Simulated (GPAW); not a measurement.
# Li2O (Fm-3m) in GPAW: single point with LDA

Aim: the single point of Li2O with LDA.

Program: GPAW 26.7.0. These are calculated values, not measurements. Logs are shortened: lines on timing, memory, paths and dates and some standing lists are left out, and cuts for length are marked. The log counts tension as positive stress, the text compression.

## 1. Starting point

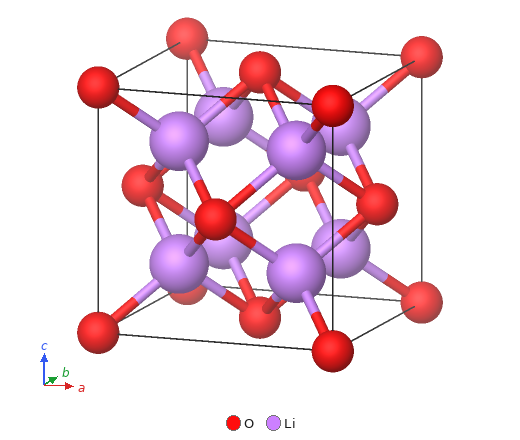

The structure, seen slightly off an axis (oxygen red, lithium purple).

The cell comes from a database or a generator and needn't be the stable form of this composition.

## 2. Single point, LDA

Input file run.py:

```python
import spglib
from ase import Atoms
from ase.dft.bandgap import bandgap
from ase.io import read, write
from ase.units import GPa
from gpaw import GPAW, PW

atoms = read('Li2O.cif')
cell, positions, numbers = spglib.find_primitive(
    (atoms.cell[:], atoms.get_scaled_positions(), atoms.numbers), symprec=1e-4)
atoms = Atoms(numbers, cell=cell, scaled_positions=positions, pbc=True)

calc = GPAW(mode=PW(600),
            xc='LDA',
            kpts={'size': (8, 8, 8), 'gamma': True},
            occupations={'name': 'fermi-dirac', 'width': 0.05},
            nbands=12,
            maxiter=120,
            txt='gpaw.txt')
atoms.calc = calc
energy = atoms.get_potential_energy()
forces = atoms.get_forces()
stress = atoms.get_stress()
calc.write('gs.gpw')
write('result.traj', atoms)
print(f'Energy: {energy:.6f} eV')
print('Forces (eV/A):')
print(forces.round(4))
print('Stress (GPa):', (stress / GPa).round(3))
print('Fermi level:', round(calc.get_fermi_level(), 4), 'eV')
print(f'Gap: {bandgap(calc)[0]:.4f} eV, direct: {bandgap(calc, direct=True)[0]:.4f} eV')
```

Input file Li2O.cif:

```cif
data_Li2O
_cell_length_a 4.65370876
_cell_length_b 4.65370876
_cell_length_c 4.65370876
_cell_angle_alpha 90.00000000
_cell_angle_beta 90.00000000
_cell_angle_gamma 90.00000000
_space_group_name_H-M_alt 'Fm-3m'
_space_group_name_Hall '-F 4 2 3'
_space_group_IT_number 225
loop_
_space_group_symop_operation_xyz
'x,y,z'
'-x,-y,-z'
'-y,x,z'
'y,-x,-z'
'-x,-y,z'
'x,y,-z'
'y,-x,z'
'-y,x,-z'
'x,-y,-z'
'-x,y,z'
'-y,-x,-z'
'y,x,z'
'-x,y,-z'
'x,-y,z'
'y,x,-z'
'-y,-x,z'
'z,x,y'
'-z,-x,-y'
'z,-y,x'
'-z,y,-x'
'z,-x,-y'
'-z,x,y'
'z,y,-x'
'-z,-y,x'
'-z,x,-y'
'z,-x,y'
'-z,-y,-x'
'z,y,x'
'-z,-x,y'
'z,x,-y'
'-z,y,x'
'z,-y,-x'
'y,z,x'
'-y,-z,-x'
'x,z,-y'
'-x,-z,y'
'-y,z,-x'
'y,-z,x'
'-x,z,y'
'x,-z,-y'
'-y,-z,x'
'y,z,-x'
'-x,-z,-y'
'x,z,y'
'y,-z,-x'
'-y,z,x'
'x,-z,y'
'-x,z,-y'
'x,y+1/2,z+1/2'
'-x,-y+1/2,-z+1/2'
[... 63 lines left out ...]
'-z+1/2,-x,-y+1/2'
'z+1/2,-y,x+1/2'
'-z+1/2,y,-x+1/2'
'z+1/2,-x,-y+1/2'
'-z+1/2,x,y+1/2'
'z+1/2,y,-x+1/2'
'-z+1/2,-y,x+1/2'
'-z+1/2,x,-y+1/2'
'z+1/2,-x,y+1/2'
'-z+1/2,-y,-x+1/2'
'z+1/2,y,x+1/2'
'-z+1/2,-x,y+1/2'
'z+1/2,x,-y+1/2'
'-z+1/2,y,x+1/2'
'z+1/2,-y,-x+1/2'
'y+1/2,z,x+1/2'
'-y+1/2,-z,-x+1/2'
'x+1/2,z,-y+1/2'
'-x+1/2,-z,y+1/2'
'-y+1/2,z,-x+1/2'
'y+1/2,-z,x+1/2'
'-x+1/2,z,y+1/2'
'x+1/2,-z,-y+1/2'
'-y+1/2,-z,x+1/2'
'y+1/2,z,-x+1/2'
'-x+1/2,-z,-y+1/2'
'x+1/2,z,y+1/2'
'y+1/2,-z,-x+1/2'
'-y+1/2,z,x+1/2'
'x+1/2,-z,y+1/2'
'-x+1/2,z,-y+1/2'
'x+1/2,y+1/2,z'
'-x+1/2,-y+1/2,-z'
'-y+1/2,x+1/2,z'
'y+1/2,-x+1/2,-z'
'-x+1/2,-y+1/2,z'
'x+1/2,y+1/2,-z'
'y+1/2,-x+1/2,z'
'-y+1/2,x+1/2,-z'
'x+1/2,-y+1/2,-z'
'-x+1/2,y+1/2,z'
'-y+1/2,-x+1/2,-z'
'y+1/2,x+1/2,z'
'-x+1/2,y+1/2,-z'
'x+1/2,-y+1/2,z'
'y+1/2,x+1/2,-z'
'-y+1/2,-x+1/2,z'
'z+1/2,x+1/2,y'
'-z+1/2,-x+1/2,-y'
'z+1/2,-y+1/2,x'
'-z+1/2,y+1/2,-x'
'z+1/2,-x+1/2,-y'
'-z+1/2,x+1/2,y'
'z+1/2,y+1/2,-x'
'-z+1/2,-y+1/2,x'
'-z+1/2,x+1/2,-y'
'z+1/2,-x+1/2,y'
'-z+1/2,-y+1/2,-x'
'z+1/2,y+1/2,x'
'-z+1/2,-x+1/2,y'
'z+1/2,x+1/2,-y'
'-z+1/2,y+1/2,x'
'z+1/2,-y+1/2,-x'
'y+1/2,z+1/2,x'
'-y+1/2,-z+1/2,-x'
'x+1/2,z+1/2,-y'
'-x+1/2,-z+1/2,y'
'-y+1/2,z+1/2,-x'
'y+1/2,-z+1/2,x'
'-x+1/2,z+1/2,y'
'x+1/2,-z+1/2,-y'
'-y+1/2,-z+1/2,x'
'y+1/2,z+1/2,-x'
'-x+1/2,-z+1/2,-y'
'x+1/2,z+1/2,y'
'y+1/2,-z+1/2,-x'
'-y+1/2,z+1/2,x'
'x+1/2,-z+1/2,y'
'-x+1/2,z+1/2,-y'
loop_
_atom_site_label
_atom_site_type_symbol
_atom_site_symmetry_multiplicity
_atom_site_Wyckoff_symbol
_atom_site_fract_x
_atom_site_fract_y
_atom_site_fract_z
_atom_site_occupancy
O1 O 4 a 0.0000000000 0.0000000000 0.0000000000 1
Li1 Li 8 c 0.2500000000 0.7500000000 0.7500000000 1
```

Potentials or basis: the program's PAW data sets (release 1.2.1) made for this functional, pw.

Command:

```
$ OMP_NUM_THREADS=1 python run.py
```

gpaw.txt:

```text
__  _  _
 | _ |_)|_||  |
 |__||  | ||/\| - 26.7.0

Input parameters:
  mode=PW(ecut=600.0),
  kpts=MonkhorstPack(size=(8, 8, 8), gamma=True),
  maxiter=120,
  nbands=12,
  occupations=Occupations(name='fermi-dirac', width=0.05),
  xc=XC(name='LDA')

Diagonalizing LCAO Hamiltonian
Converting LCAO to pw mode

                  Li

           Li

       O

Atoms  # Å, Bohr magnetons
|   | symbol |        x |        y |        z |    initial magnetic moments |
|---|--------|----------|----------|----------|-----------------------------|
| 0 |      O | 0.000000 | 0.000000 | 0.000000 | ( 0.0000,  0.0000,  0.0000) |
| 1 |     Li | 1.163427 | 1.163427 | 1.163427 | ( 0.0000,  0.0000,  0.0000) |
| 2 |     Li | 3.490282 | 3.490282 | 3.490282 | ( 0.0000,  0.0000,  0.0000) |

Unit cell  # Å
| periodic |        x |        y |        z |  lengths |    angles |
|----------|----------|----------|----------|----------|-----------|
|      yes | 0.000000 | 2.326854 | 2.326854 | 3.290669 | 60.000000 |
|      yes | 2.326854 | 0.000000 | 2.326854 | 3.290669 | 60.000000 |
|      yes | 2.326854 | 2.326854 | 0.000000 | 3.290669 | 60.000000 |

Number of symmetries: 48
Symmetry operations  # r_c * U_cc + t_c -> r_c
|    | kind |            matrix            |
|----|------|------------------------------|
|  0 |  σ   |  1, 0, 0,  1, 0,-1,  1,-1, 0 |
|  1 |  C2  |  1, 0, 0,  1,-1, 0,  1, 0,-1 |
|  2 |  E   |  1, 0, 0,  0, 1, 0,  0, 0, 1 |
|  3 |  σ   |  1, 0, 0,  0, 0, 1,  0, 1, 0 |
|  4 |  C4  |  1, 0,-1,  1, 0, 0,  1,-1, 0 |
|  5 |  S6  |  1, 0,-1,  1,-1, 0,  1, 0, 0 |
|  6 |  σ   |  1, 0,-1,  0, 1,-1,  0, 0,-1 |
|  7 |  C3  |  1, 0,-1,  0, 0,-1,  0, 1,-1 |
|  8 |  S6  |  1,-1, 0,  1, 0, 0,  1, 0,-1 |
|  9 |  C4  |  1,-1, 0,  1, 0,-1,  1, 0, 0 |
| 10 |  C3  |  1,-1, 0,  0,-1, 1,  0,-1, 0 |
| 11 |  σ   |  1,-1, 0,  0,-1, 0,  0,-1, 1 |
| 12 |  σ   |  0, 1, 0,  1, 0, 0,  0, 0, 1 |
| 13 |  C4  |  0, 1, 0,  0, 1,-1, -1, 1, 0 |
| 14 |  C3  |  0, 1, 0,  0, 0, 1,  1, 0, 0 |
| 15 |  S6  |  0, 1, 0, -1, 1, 0,  0, 1,-1 |
| 16 |  C2  |  0, 1,-1,  1, 0,-1,  0, 0,-1 |
| 17 |  σ   |  0, 1,-1,  0, 1, 0, -1, 1, 0 |
| 18 |  S4  |  0, 1,-1,  0, 0,-1,  1, 0,-1 |
| 19 |  C4  |  0, 1,-1, -1, 1, 0,  0, 1, 0 |
| 20 |  C3  |  0, 0, 1,  1, 0, 0,  0, 1, 0 |
| 21 |  σ   |  0, 0, 1,  0, 1, 0,  1, 0, 0 |
| 22 |  S6  |  0, 0, 1,  0,-1, 1, -1, 0, 1 |
| 23 |  C4  |  0, 0, 1, -1, 0, 1,  0,-1, 1 |
| 24 |  S4  |  0, 0,-1,  1, 0,-1,  0, 1,-1 |
| 25 |  C3  |  0, 0,-1,  0, 1,-1,  1, 0,-1 |
| 26 |  C2  |  0, 0,-1,  0,-1, 0, -1, 0, 0 |
| 27 |  S6  |  0, 0,-1, -1, 0, 0,  0,-1, 0 |
| 28 |  S4  |  0,-1, 1,  1,-1, 0,  0,-1, 0 |
| 29 |  C4  |  0,-1, 1,  0, 0, 1, -1, 0, 1 |
| 30 |  C2  |  0,-1, 1,  0,-1, 0,  1,-1, 0 |
| 31 |  σ   |  0,-1, 1, -1, 0, 1,  0, 0, 1 |
| 32 |  C3  |  0,-1, 0,  1,-1, 0,  0,-1, 1 |
| 33 |  S6  |  0,-1, 0,  0, 0,-1, -1, 0, 0 |
| 34 |  S4  |  0,-1, 0,  0,-1, 1,  1,-1, 0 |
| 35 |  C2  |  0,-1, 0, -1, 0, 0,  0, 0,-1 |
| 36 |  C2  | -1, 1, 0,  0, 1, 0,  0, 1,-1 |
| 37 |  S6  | -1, 1, 0,  0, 1,-1,  0, 1, 0 |
| 38 |  S4  | -1, 1, 0, -1, 0, 1, -1, 0, 0 |
| 39 |  C3  | -1, 1, 0, -1, 0, 0, -1, 0, 1 |
| 40 |  S6  | -1, 0, 1,  0, 0, 1,  0,-1, 1 |
| 41 |  C2  | -1, 0, 1,  0,-1, 1,  0, 0, 1 |
| 42 |  C3  | -1, 0, 1, -1, 1, 0, -1, 0, 0 |
| 43 |  S4  | -1, 0, 1, -1, 0, 0, -1, 1, 0 |
| 44 |  C2  | -1, 0, 0,  0, 0,-1,  0,-1, 0 |
| 45 |  i   | -1, 0, 0,  0,-1, 0,  0, 0,-1 |
| 46 |  σ   | -1, 0, 0, -1, 1, 0, -1, 0, 1 |
| 47 |  C2  | -1, 0, 0, -1, 0, 1, -1, 1, 0 |

BZ-sampling:
  Number of BZ points: 512
  Number of IBZ points: 29

  Monkhorst-Pack size: [8, 8, 8]
  Monkhorst-Pack shift: [0.0625, 0.0625, 0.0625]

K-points  # in reciprocal-cell coordinates
|     |                                coordinates |     weight |
|-----|--------------------------------------------|------------|
|   0 | (  0.00000000,   0.00000000,   0.00000000) | 0.00195312 |
|   1 | (  0.12500000,   0.12500000,   0.00000000) | 0.01171875 |
|   2 | (  0.12500000,   0.12500000,   0.12500000) | 0.01562500 |
|   3 | (  0.25000000,   0.12500000,   0.12500000) | 0.02343750 |
|   4 | (  0.25000000,   0.25000000,   0.00000000) | 0.01171875 |
|   5 | (  0.25000000,   0.25000000,   0.12500000) | 0.04687500 |
|   6 | (  0.25000000,   0.25000000,   0.25000000) | 0.01562500 |
|   7 | (  0.37500000,   0.25000000,  -0.37500000) | 0.04687500 |
|   8 | (  0.37500000,   0.25000000,   0.12500000) | 0.04687500 |
|   9 | (  0.37500000,   0.25000000,   0.25000000) | 0.04687500 |
| ... |                                            |            |
|  28 | (  0.50000000,   0.50000000,   0.50000000) | 0.00781250 |

Plane wave coefficients: 869
Cutoff: 600.0 eV

Spin-components: 1 (collinear spins)
Bands:           12
Projectors:      11
Spin-degeneracy: 2
Datatype:        complex128

Parallelization:
  kpt:    1
  domain: 1
  band:   1

Density:
  Valence electrons: 8.0
  Components: 1
  Grid points: [20 20 20]
  Charge: 0.0  # |e|

Potential:
  Grid points: [20 20 20]

species:
  O:
    name:    Oxygen
    Z:       8.0
    valence: 6
    core:    2
    charge:  0.0  # [|e|]
    compensation charges:
      type: gauss
      rc: 0.21  # [Å]
      lmax: 2
    cutoffs:
      filter: 1.17  # [Å]
      core: 0.83  # [Å]
    projectors
    | kind |    occ | energy [eV] | rcut [Å] |
    |------|--------|-------------|----------|
    |   2s |  2.000 |     -23.752 |    0.688 |
    |   2p |  4.000 |      -9.195 |    0.598 |
    |    s |        |       3.459 |    0.688 |
    |    p |        |      18.016 |    0.598 |
    |    d |        |       0.000 |    0.619 |

    Using partial waves for O as LCAO basis

  Li:
    name:    Lithium
    Z:       3.0
    valence: 1
    core:    2
    charge:  0.0  # [|e|]
    compensation charges:
      type: gauss
      rc: 0.33  # [Å]
      lmax: 2
    cutoffs:
      filter: 1.91  # [Å]
      core: 2.55  # [Å]
    projectors
    | kind |    occ | energy [eV] | rcut [Å] |
    |------|--------|-------------|----------|
    |   2s |  1.000 |      -2.874 |    1.058 |
    |   2p |  0.000 |      -1.126 |    1.058 |
    |    s |        |      24.338 |    1.058 |

    Using partial waves for Li as LCAO basis

Reference energy: -2427.125660  # eV

eigensolver:
  PPCG
  Converge bands: occupied
  niter=2

density mixing:
  MSR1-Mixer
  Pratt-step length: 0.05
  Maximum mixing coefficient: 0.75
  Old densities: 10
  SVD Regularization: 0.005
  Good broyden scale: 1.0
  Trust region scale: 1.0
  Backstep threshold: 4.0
  History deletion threshold: 6.0
  Fourier metric: weight=20.0, sigma=0.015

occupation numbers:
  Fermi-Dirac:
    width: 0.0500  # eV

poisson solver:
  ecut: 4800.0  # eV

xc functional:
  name: None

convergence criteria:
- Maximum [total energy] change in last 3 cyles: 0.0005 eV / valence electron
- Maximum integral of absolute [dens]ity change: 0.0001 electrons / valence electron
- Maximum integral of absolute [eigenst]ate change: 4e-08 eV^2 / valence electron
maximum number of iterations: 120

SCF iterations
|iter     | |      energy | eigst |  dens |
|---------|-|-------------|-------|-------|
|iter:   1| |  -16.357191 | -0.22 |       |
|iter:   2| |  -16.161741 | -2.65 | -0.77 |
|iter:   3| |  -15.665973 | -1.88 | -0.82 |
|iter:   4| |  -15.652821 | -3.28 | -1.25 |
|iter:   5| |  -15.649798 | -3.72 | -1.53 |
|iter:   6| |  -15.649817c| -6.04 | -2.67 |
|iter:   7| |  -15.649825c| -6.29 | -3.00 |
|iter:   8| |  -15.649825c| -7.80c| -4.67c|

Converged in 8 steps
Energy contributions relative to reference atoms: (reference = -2427.125660)

Energy contributions:
  Kinetic:          15.374762
  Coulomb:         -14.071718
  Zero:              0.138283
  External:          0.000000
  Xc:              -17.091153
  Entropy:           0.000000
  Spinorbit:         0.000000
  ----------------------------
  Free energy:     -15.649825
  Extrapolated:    -15.649825

dipole moment: (-13.028753, -13.028753, -13.028753)  # |e|*Ang

Fermi level: 2.722
Eigenvalues  # (at kpt = [0.000, 0.000, 0.000])
| band index |      eig [eV] | occ [0-2] |
|------------|---------------|-----------|
|          0 |       -14.273 |     2.000 |
|          1 |         0.862 |     2.000 |
|          2 |         0.862 |     2.000 |
|          3 |         0.862 |     2.000 |
|          4 |         5.919 |     0.000 |
|          5 |        12.330 |     0.000 |
|          6 |        12.330 |     0.000 |
|          7 |        12.330 |     0.000 |
|          8 |        19.503 |     0.000 |
|          9 |        19.503 |     0.000 |
|         10 |        19.503 |     0.000 |
|         11 |        28.253 |     0.000 |

Gap: 4.768 eV
Transition (v -> c):
  (s=0, k=0, n=3, [0.00, 0.00, 0.00]) -> (s=0, k=24, n=4, [0.50, 0.50, 0.00])
Direct/indirect transitions are different
Direct gap: 5.057 eV
Transition at: (s=0, k=0, n=3, [0.00, 0.00, 0.00])

Forces  # eV/Ang
|       x |        y |        z |
|---------|----------|----------|
| 0.00000 | -0.00000 | -0.00000 |  # O    0
| 0.00000 |  0.00000 |  0.00000 |  # Li   1
| 0.00000 |  0.00000 |  0.00000 |  # Li   2

Stress tensor  # eV/Ang^3
|         x |         y |         z |
|-----------|-----------|-----------|
|  0.055199 | -0.000000 | -0.000000 |
| -0.000000 |  0.055199 |  0.000000 |
| -0.000000 |  0.000000 |  0.055199 |

# Writing to gs.gpw (mode='')
```

Wall time 6.6 s (1 thread of Arm Neoverse V1, shared host); peak memory 0.13 GiB.

What came out:

| Item | Value |
| --- | --- |
| Free energy | -15.6498 eV |
| Pressure | -8.8 GPa |
| Band gap on the k mesh | 4.77 eV, indirect (least direct gap 5.06 eV) |

Levels at points of the mesh, in eV from the valence-band top:
```tsv
k point	band 2	band 3	band 4	band 5	band 6	band 7
(0.00, 0.00, 0.00)	0.00	0.00	0.00	5.06	11.47	11.47
(0.50, 0.50, 0.00)	-1.60	-1.41	-1.41	4.77	13.07	13.07
(0.50, 0.50, 0.50)	-2.78	-0.45	-0.45	8.95	9.44	11.71
```

Caveat: the cutoff is short for stress and forces, so pressures can be off by a GPa or more. As with any semilocal functional, this LDA gap is likely too small.
